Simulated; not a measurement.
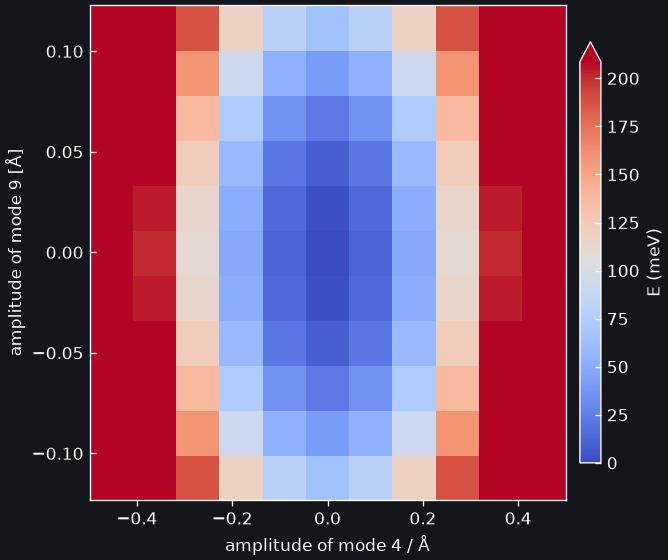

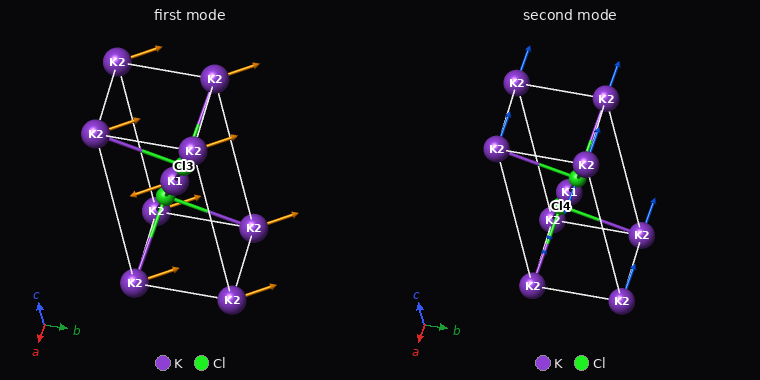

Energy landscape of KCl (Fm-3m, No. 225; 4 atoms in the cell). The energy is mapped over two normal modes frozen in (zone-centre modes of the 4-atom cell of this scan, which folds in the wave vector (0, 0, 1/2) of the primitive cell). Coordinates scanned: (1) amplitude of mode 4 (101 cm⁻¹), largest displacement; (2) amplitude of mode 9 (139 cm⁻¹), largest displacement. Nothing is relaxed (the cell and all other modes fixed). Grid: 11 × 11 points; 36 points were computed and 85 follow by symmetry. Points are written as (first, second). Energies are in meV per cell, from the lowest grid point. The calculation used DFT PBEsol, scalar-relativistic, plane waves, PAW. Settings: cutoff 420 eV, k-mesh 6×6×6, gaussian smearing 0.05 eV, no spin polarisation.

Drawn: one coloured cell a grid point, one colour for all values above the top of the scale. The second picture is the structure at the lowest point

**Summarise what can be read from the map.**

The lowest grid point is at (0.000 Å, 0.000 Å). It is the only kind of minimum in the scanned range. The highest grid point, (−0.454 Å, −0.112 Å), lies 420 meV above the lowest. The gap on the k-mesh is 5.1 eV at the lowest point and runs from 5.1 to 5.1 eV over the map.

The input of one point:

```yaml
crystal:
  lattice:
    - [0.0, -3.1207041401, -3.1207041401]
    - [-3.1207041401, 0.0, -3.1207041401]
    - [3.1207041401, 3.1207041401, -6.2414082803]
  atoms:
    - { symbol: K, position: [0.5, 0.5, 0.5] }
    - { symbol: K, position: [0.0, 1.0, 0.0] }
    - { symbol: Cl, position: [0.75, 0.75, 0.75] }
    - { symbol: Cl, position: [0.25, 0.25, 0.25] }
basis:
  ecutwfc: 420
kpoints:
  mp_grid: { grid: [6, 6, 6] }
hamiltonian:
  xc: pbesol
scf:
  occupations: { method: gaussian, width: 0.05 }
output:
  forces: true
  stress: true
  eigenvalues: true
```

Each point was launched as `dft run input.yaml --threads 1 --pin off --max-ram 2048MiB --backend cpu --events-out ev --progress --plain --runs-dir out`. Time for the 36 points that were run: 5.9 min on 1 thread of Intel(R) Xeon(R) 6975P-C (Granite Rapids), with other jobs on the host.
